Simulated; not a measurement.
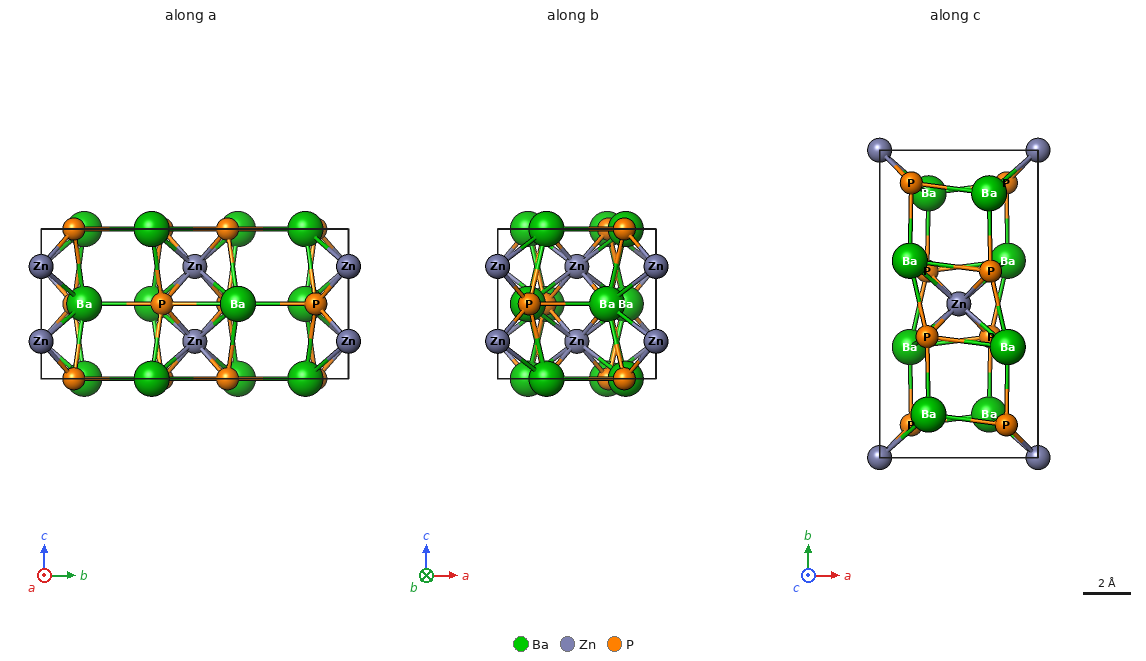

This ball-and-stick model is shown along the a axis, along the b axis and along the c axis. The wireframe shows the conventional unit cell.

Cell constants: a = 6.821 Å, b = 13.233 Å, c = 6.446 Å, α = 90.00°, β = 90.00°, γ = 90.00°.

The bonds drawn are Ba–P up to 4.19 Å, Ba–Zn up to 3.72 Å, P–Zn up to 2.98 Å (cut-off distances).

The composition is Ba$_{2}$ZnP$_{2}$.

Question: What kind of lattice is this?

Answer: Body-centred orthorhombic.

Question: What space-group symmetry does the structure have?

Answer: Ibam (No. 72), with Ba on 8j, Zn on 4a and P on 8j.

Question: Does the bonding give isolated units, chains, sheets or a framework?

Answer: With all bonds counted the structure is a three-dimensional framework. Leaving out the bonds to Ba, what remains is ZnP2 chains along [001].

The geometry is that of a structure as deposited in the Crystallography Open Database, scaled to 102.9 % of the listed volume, without relaxation. The program was used for an electronic-structure calculation on it.

Time and hardware: the run behind this (10 atoms in its input) needed 3.8 min of wall time on one thread (processor not recorded). The program was a development build.
